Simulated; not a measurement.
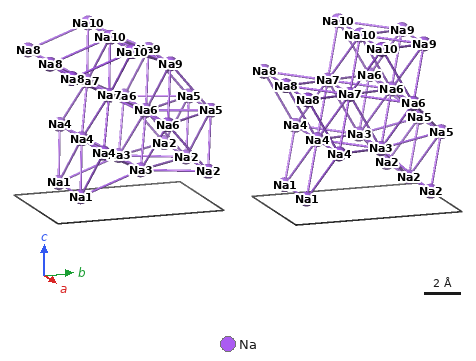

Two geometries of a slab of composition Na (cut from the C2/m phase), drawn at one scale. One is the start of a relaxation, the other its converged end. The picture is a ball-and-stick view of the 2 × 1 repeat of the cell, outlined in the plane, without the vacuum, seen slightly off an axis.

Theory: DFT PBE, scalar-relativistic, plane waves, PAW. (plane-wave cutoff 420 eV; k-point mesh 9 × 4 × 1; occupations gaussian; smearing width 0.1 eV; no spin polarisation; dipole correction; atoms relaxed in a fixed cell; force threshold 0.02 eV/Å; at most 60 steps)

Q: Which one is relaxed?

A: The left one is the relaxed one. Case: (1 0 -1) slab, atoms relaxed. The slab is the (1 0 -1) face of Na. Over 11 accepted moves (12 points after the start) the energy falls by 0.133 eV per cell of the calculation. The largest force component goes from 0.05 to 0.019 eV/Å. 1 step only repeated the SCF at the same geometry. The forces were under the threshold at step 5 (counted from 0), but the run went on from there. The largest moves relative to the layer's centre, 1.43 Å, are those of Na2 and Na9. Na9 goes at 41° to the normal (−c side). The cell stays as it was. Near-neighbour distances that change, for instance: Na3–Na5 3.705 → 5.266 Å, Na2–Na6 5.313 → 3.788 Å, Na1–Na3 5.181 → 3.845 Å, Na1–Na5 3.799 → 4.936 Å. Among the angles between lasting bonds that change: Na2–Na1–Na4 88.2° → 66.4°, Na2–Na1–Na4 118.6° → 97.4°, Na4–Na1–Na4 60.5° → 64.2°.

Cost: the PBE relaxation behind this (10 atoms in its input) took 15 min on one thread (processor not recorded). Command: `dft run input.yaml --threads 1 --pin off --max-ram 3072MiB --backend cpu --events-out ev --progress --plain --runs-dir out`. The program was a development build.
